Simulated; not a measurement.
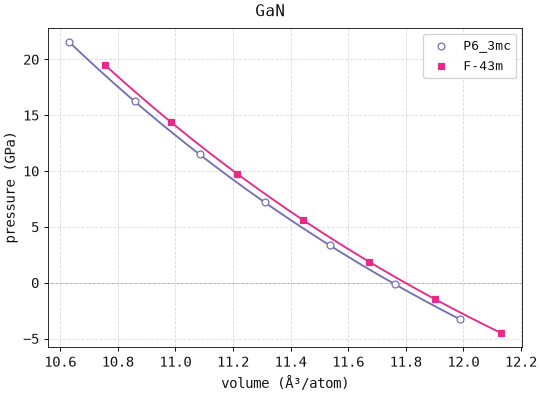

The plot gives the computed pressure against volume, with one curve for each structure, for GaN.

Method: plane-wave DFT, no spin polarisation; energies at scaled volumes of the given cell, shape and fractions fixed, counted from the fit's minimum, third-order Birch-Murnaghan fit. Level: PBE.

- occupations: Fermi–Dirac
- smearing width: 0.05 eV

Settings that differ: P6_3mc: density cutoff 5100 eV, wave cutoff 1020 eV, k mesh 10×10×5, potentials unnamed-code-PAW-earlier-set; F-43m: density cutoff 14400 eV, wave cutoff 3600 eV, k mesh 10×10×10, potentials JTH PAW.

Tabulate the plotted points.

P6_3mc:
```tsv
volume (Å³/atom)	pressure (GPa)
10.63	21.54
10.86	16.25
11.08	11.49
11.31	7.20
11.54	3.34
11.76	-0.14
11.99	-3.28
```

F-43m:
```tsv
volume (Å³/atom)	pressure (GPa)
10.76	19.46
10.99	14.35
11.21	9.75
11.44	5.61
11.67	1.88
11.90	-1.47
12.13	-4.49
```

Keep in mind: shape and atomic fractions are frozen while scaling, which makes layered, chain and framework solids too stiff.

Time and hardware: of two timed runs behind this (PBE equation of state; inputs of 2 to 4 atoms), the shorter took 36 s of wall time and the longer 92 s, on 2 threads of Intel Xeon 6975P-C (Granite Rapids) or Intel Xeon Platinum 8375C (Ice Lake). The hosts were shared, and the program was a development build.
